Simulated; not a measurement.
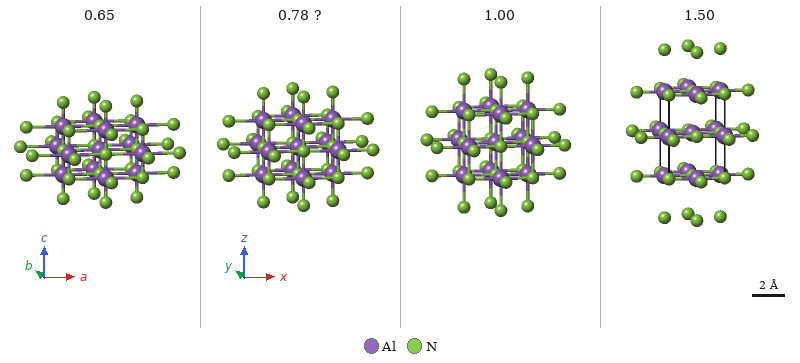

A crystal of AlN (Fm-3m): the ratio of the cell's length along z to its lengths across, counted as 1 for the reference, is changed at fixed volume (a tetragonal or Bain path), with the atoms kept at their fractional coordinates. x, y and z are the Cartesian axes of the input. The picture is a ball-and-stick view of the conventional cell (4 times the calculation's cell), seen along the b axis, with a slight tilt. Lengths and directions refer to the drawn axes.

Theory: DFT PBEsol, scalar-relativistic, plane waves, PAW. (plane-wave cutoff 420 eV; k-point mesh 10 × 10 × 10; occupations gaussian; smearing width 0.05 eV; no spin polarisation). Energies (free energies at the smearing named) are counted from the cell as listed in its source, which wasn't relaxed.

```tsv
axial ratio over its reference value	E − E(ref) (meV/atom)
0.650	1785
0.707	972
0.780	?
0.850	150
0.920	35
0.960	8
1.000	0
1.050	10
1.100	37
1.200	132
1.300	272
1.414	487
1.500	689
```

Question: Estimate the missing energy from the other rows, and compare with the calculation.

Answer: A straight line between the two neighbours gives 552 meV/atom. A cubic through the four nearest rows (0.650, 0.707, 0.850, 0.920) gives, with Lagrange weights, (−0.2324)(1785) + (0.7338)(972) + (0.6636)(150) + (−0.1650)(35) = 392 meV/atom. The calculation gives 410 meV/atom, so the cubic is 18 meV/atom too low and the straight line 142 meV/atom too high, as the curve bends upwards here.

The whole profile:

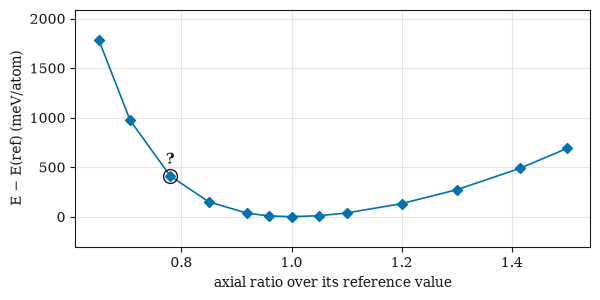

Run times: 13 of the runs behind this (PBEsol single point; inputs of 2 atoms) took 0.82 to 5.2 s of wall time each (median 1.3 s), on one thread of Intel Xeon Platinum 8259CL (Skylake/Cascade Lake). Launch command: `dft run input.yaml --threads 1 --pin off --max-ram 2560MiB --backend cpu --events-out ev --progress --plain --runs-dir out`. The hosts were shared with other jobs. The program was a development build.
